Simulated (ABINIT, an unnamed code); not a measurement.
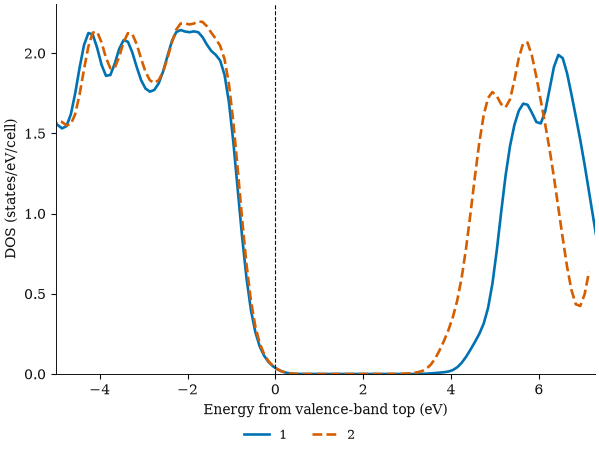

Total densities of states of AlN, space group P6_3/mmc (No. 194), 4 atoms in the cell (a = 3.312 Å, c = 4.188 Å (hexagonal axes)), by two methods on the same cell. The DOS curves are built from the levels of the k mesh with Gaussians 0.55 eV wide, which also blur the band edges; ripples of that width can come from the mesh. Each is counted from its own valence-band top.

**Which curve is which? The methods: LDA (unnamed-code LAPW), r2SCAN (ABINIT).**

1 is r2SCAN (ABINIT); 2 is LDA (unnamed-code LAPW). r2SCAN (ABINIT) gives a gap of 3.80 eV and LDA (unnamed-code LAPW) gives a gap of 3.28 eV.

Settings. r2SCAN (ABINIT): JTH PAW PBE v2.0, no spin polarisation, no spin-orbit coupling, 9×9×7 k mesh, 844 eV cutoff, Fermi-Dirac smearing of 0.05 eV (ABINIT). LDA (unnamed-code LAPW): all-electron LAPW, no spin polarisation, no spin-orbit coupling, 9×9×7 k mesh, Fermi-Dirac smearing of 0.05 eV (unnamed code).

Gaps are the smallest over all k points computed. The two runs differ in program as well. The cell is at −9 GPa in LDA (unnamed-code LAPW) and −2 GPa in r2SCAN (ABINIT). LDA, GGA and most meta-GGA functionals understate gaps. The usual form of AlN is wurtzite. r2SCAN (ABINIT): the PAW data sets were made with another functional.

Wall-clock times with 4 atoms in the input: LDA band structure in the unnamed code, 6.6 s on 2 threads of Intel Xeon Platinum 8488C (Sapphire Rapids). The times give a sense of scale. The hosts were shared, so the times are rough. The unnamed code was a development build.
